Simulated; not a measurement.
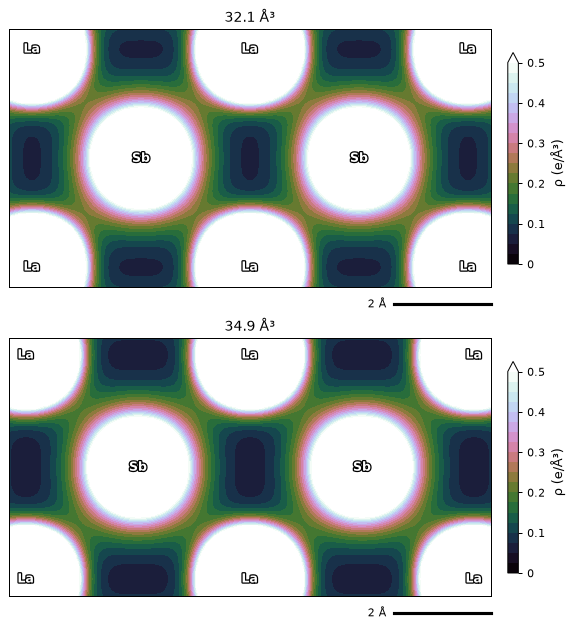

LaSb. The valence electron density of cells scaled evenly to different volumes (given per atom above each panel), on the (011) plane of each (indices in the axes of the cell below), at one length scale and on one colour scale.

All numbers below come from Kohn-Sham DFT of a periodic cell, HSE06, built-in PAW.

The largest cell:

```yaml
crystal:
  lattice:
    - [0.00000, 3.26649, 3.26649]
    - [3.26649, 0.00000, 3.26649]
    - [3.26649, 3.26649, 0.00000]
  atoms:
    - { symbol: La, position: [0.00000, 0.00000, 0.00000] }
    - { symbol: Sb, position: [0.50000, 0.50000, 0.50000] }
```

| volume (Å³/atom) | La–Sb contact in the plane (Å) | ρ at its midpoint (e/Å³) | pressure (GPa) | 
| --- | --- | --- | --- |
| 32.12 | 3.179 | 0.223 | 5.5 | 
| 32.80 | 3.201 | ? | ? | 
| 34.85 | 3.266 | 0.198 | 0.0 | 

What values belong in the row with question marks?

Over the known rows ln ρ falls by 1.37 per Å of La–Sb distance (the line through the two), which gives 0.216 e/Å³ at 3.201 Å; the calculation gives 0.217 e/Å³. For the pressure, a straight line in volume between the neighbouring rows gives 4.1 GPa; the calculation gives 3.9.

Timing: 3 timed runs behind this (HSE06 single point; inputs of 2 atoms) needed 15 to 21 s of wall time each, on one NVIDIA H100 GPU, with 2 threads of AMD EPYC 7R13 (Zen 3). The hosts were shared, and the program was a development build.
